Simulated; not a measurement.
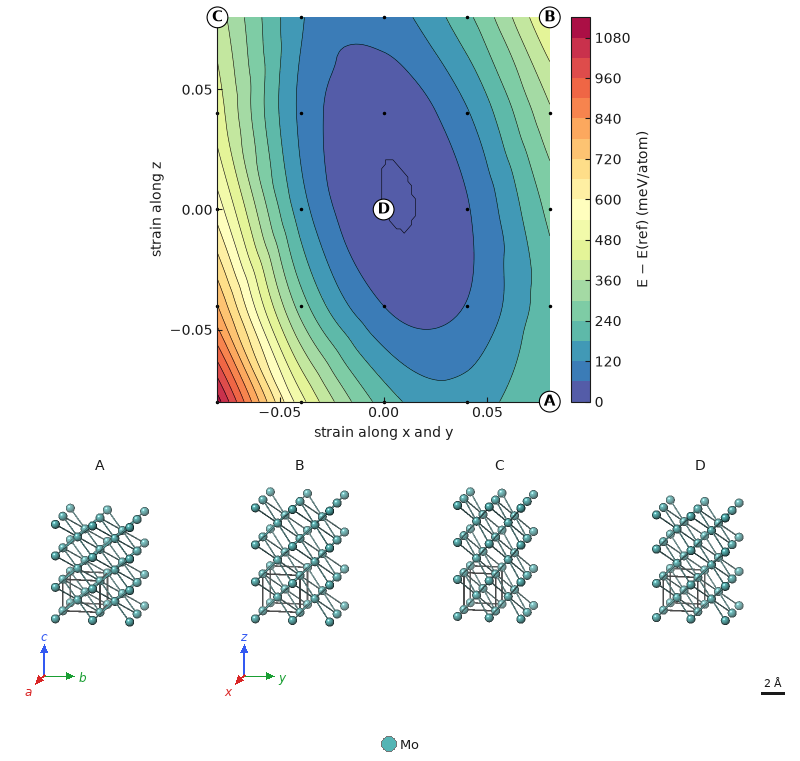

A scan of a crystal of Mo (Im-3m): the cell is strained equally along x and y and separately along z, with the atoms kept at their fractional coordinates. x, y and z are the Cartesian axes of the input. The map is interpolated between the computed points (dots). The lettered frames are marked on it. A ball-and-stick model of the conventional cell (2 times the calculation's cell), repeated 2 × 2 × 3 with one cell outlined, seen slightly off an axis. Lengths and directions refer to the drawn axes.

These are results of an electronic-structure code, DFT PBE, scalar-relativistic, plane waves, PAW, not measurements. Set-up: plane-wave cutoff 420 eV; k-point mesh 22 × 22 × 22; occupations gaussian; smearing width 0.15 eV; no spin polarisation. Energies (free energies at the smearing named) are counted from the cell as listed in its source, which wasn't relaxed.

> What does the map show?

In pairs of (strain along x and y; strain along z): the lowest computed point lies at (0.000, 0.000) (0 meV/atom), the highest at (−0.080, −0.080) (1106 meV/atom). The valley is tilted: raising the in-plane strain is made harder by raising the strain along z. Over the ranges scanned the energy rises more along the first axis, the in-plane strain. The pressure runs from −34.8 GPa at (0.080, 0.080) to 120.1 GPa at (−0.080, −0.080). The frames lie at A (0.080, −0.080): 242 meV/atom, B (0.080, 0.080): 488 meV/atom, C (−0.080, 0.080): 391 meV/atom, D (0.000, 0.000): 0 meV/atom.

The computed points:

Rows: strain along x and y; columns: strain along z; values in meV/atom.

```
        −0.080  −0.040  0.000  0.040  0.080
−0.080    1106     782    573    452    391
−0.040     506     274    150    109    128
 0.000     214      60      0     16     89
 0.040     150      62     55    113    225
 0.080     242     220    257    350    488
```

Time and hardware: 25 of the runs behind this (PBE single point) took 1.7 to 25 s of wall time each (median 15 s), on one thread of AMD EPYC 9R45 (Zen 5) or Intel Xeon at 2.5 GHz (Skylake/Cascade Lake). Launch command: `dft run input.yaml --threads 1 --pin off --max-ram 2560MiB --backend cpu --events-out ev --progress --plain --runs-dir out`. The hosts were shared with other jobs. The program was a development build.
